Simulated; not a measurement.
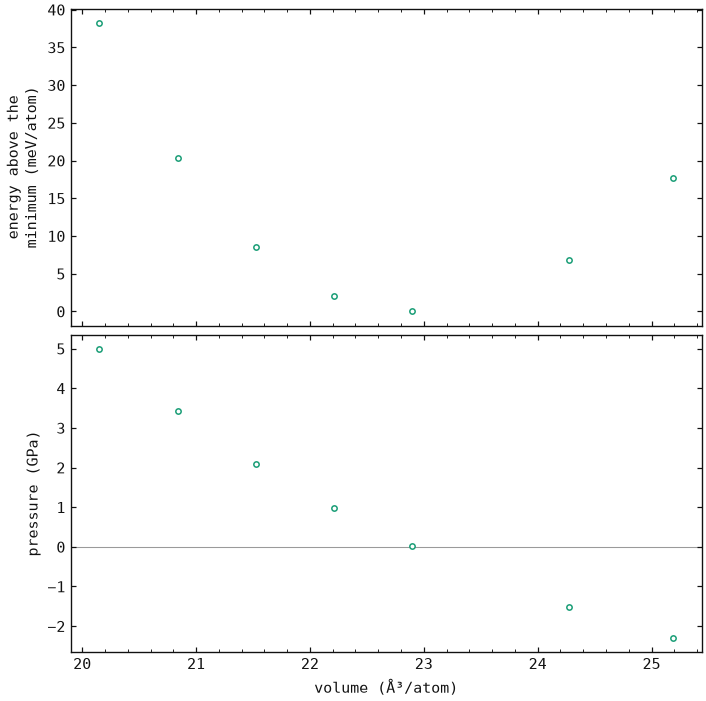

The plot gives the computed energy above the minimum and pressure against volume for Na₂S, space group Fm-3m (No. 225).

Structure:
```cif
data_structure
_symmetry_space_group_name_H-M 'P 1'
_symmetry_Int_Tables_number 1
_cell_length_a 4.5971
_cell_length_b 4.5971
_cell_length_c 4.5971
_cell_angle_alpha 60.000
_cell_angle_beta 60.000
_cell_angle_gamma 60.000
_cell_volume 68.70
loop_
_atom_site_label
_atom_site_type_symbol
_atom_site_fract_x
_atom_site_fract_y
_atom_site_fract_z
_atom_site_occupancy
Na1 Na 0.25000 0.25000 0.25000 1
Na2 Na 0.75000 0.75000 0.75000 1
S1 S 0.00000 0.00000 0.00000 1
```

Method: third-order Birch-Murnaghan fit to density functional energies at scaled volumes of the given relaxed cell, shape and atoms relaxed at each volume (as far as symmetry leaves them free); energies count from the fitted minimum; plane waves with PAW datasets, Γ-centred k mesh. Level: PBEsol, no spin polarisation.

- wave cutoff: 420 eV
- k mesh: 8×8×8
- occupations: Gaussian
- smearing width: 0.02 eV

The point at volume 23.585 Å³/atom is left out of the plot. What does the calculation give there?

```tsv
volume (Å³/atom)	energy above the minimum (meV/atom)	pressure (GPa)
23.585	1.8	-0.81
```

Wall-clock times with 3 atoms in the input, where recorded: PBEsol single point (7 runs), 1.4 to 1.9 s each on one thread of Arm Neoverse V2; PBEsol cell relaxation, 7.2 s on 4 threads of Intel Xeon Platinum 8259CL (Skylake/Cascade Lake). The times give a sense of scale, and aren't a controlled comparison. The hosts were shared with other jobs. The program was a development build.
